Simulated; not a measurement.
## Electronic structure of Hf2S in real space

Input

```
crystal:
  lattice:
    - [3.3742737662, 0.0, 0.0]
    - [-1.6871368831, 2.9222068008, 0.0]
    - [0.0, 0.0, 11.71740703]
  atoms:
    - { symbol: Hf, position: [0.6666666667, 0.3333333333, 0.89981164] }
    - { symbol: Hf, position: [0.3333333333, 0.6666666667, 0.39981164] }
    - { symbol: Hf, position: [0.6666666667, 0.3333333333, 0.60018836] }
    - { symbol: Hf, position: [0.3333333333, 0.6666666667, 0.10018836] }
    - { symbol: S, position: [0.0, 0.0, 0.75] }
    - { symbol: S, position: [0.0, 0.0, 0.25] }
basis:
  ecutwfc: 420
kpoints:
  mp_grid: { grid: [12, 12, 4] }
hamiltonian:
  xc: pbe
  dispersion: d4
scf:
  occupations: { method: gaussian, width: 0.1 }
output:
  forces: true
  stress: true
  eigenvalues: true
  write_density: true
  write_potential: true
  elf: true
  volumetric_format: npy
relax:
  adjacent_minimum: "off"
  f_tol: 0.01
  max_steps: 60
  cell: { stress_tol: 0.05 }
```

Run with:

```sh
dft run input.yaml --threads 1 --pin off --max-ram 2560MiB --backend cpu --events-out ev --progress --plain --runs-dir out
```

Below, planes, directions and counts refer to the conventional cell (a = 3.37 Å, b = 3.37 Å, c = 11.76 Å, α = 90.00°, β = 90.00°, γ = 120.00°).

The fields are those of the relaxed geometry.

Space group P6₃/mmc; a structure from a database of computed crystals, not necessarily the ambient phase.

The calculation used DFT PBE+D4, scalar-relativistic, plane waves, PAW.

Core electrons are frozen (PAW), and the valence fields are smoothed inside the atomic spheres.

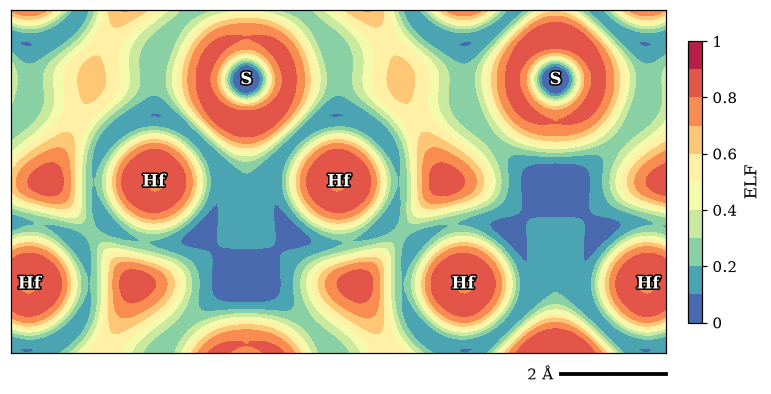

Figure 1. ELF on the (110) plane of the conventional cell.

What does the map show?

Answer.
- Atoms in the plane: Hf and S.
- Hf–S (2.62 Å): the ELF peaks at about 0.85 in the valence shell of S, 0.8 Å from its nucleus, and is about 0.30 at the midpoint; no localised pair shows between them.
- Hf–Hf (3.06 Å): the ELF is about 0.25 at the midpoint; no localised pair shows between them.
- The ELF has a maximum of about 0.85 in the space between the atoms, 2.0 Å from four Hf atoms, on no atom or two-centre bond.
- The features right at Hf lie inside the PAW spheres, where the map follows smoothed inner orbitals and isn't to be read closely.

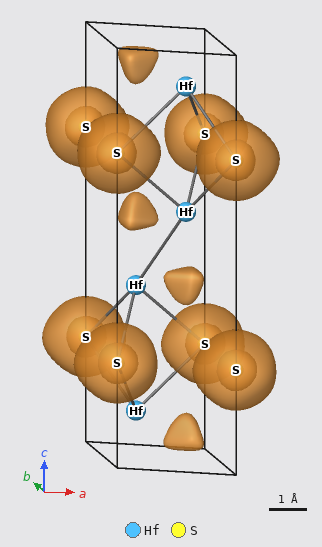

Figure 2. Isosurface of the electron localisation function at 0.7 (orange), seen slightly off an axis. Only the valence region is drawn (cores and ρ < 0.01 e/Å³ removed). Sticks mark near contacts.

Identify the bonds, lone pairs and shells in this picture.

Answer. The surface consists of two regions wrapped around S (the valence shell of each) and four pockets between the atoms, centred on no nucleus (multi-centre or interstitial), counted in one cell of 6 atoms. Any copies at cell faces, edges or corners count once.

Does the calculation make it a metal, or give it a gap?

Answer. It has no gap at the Fermi level at this level of theory.

The PBE+D4 cell relaxation behind this (6 atoms in its input) took 2.2 min of wall time on one thread of Arm Neoverse V2, with a peak memory of 0.62 GiB. The host was shared, so the time is rough. The program was a development build.
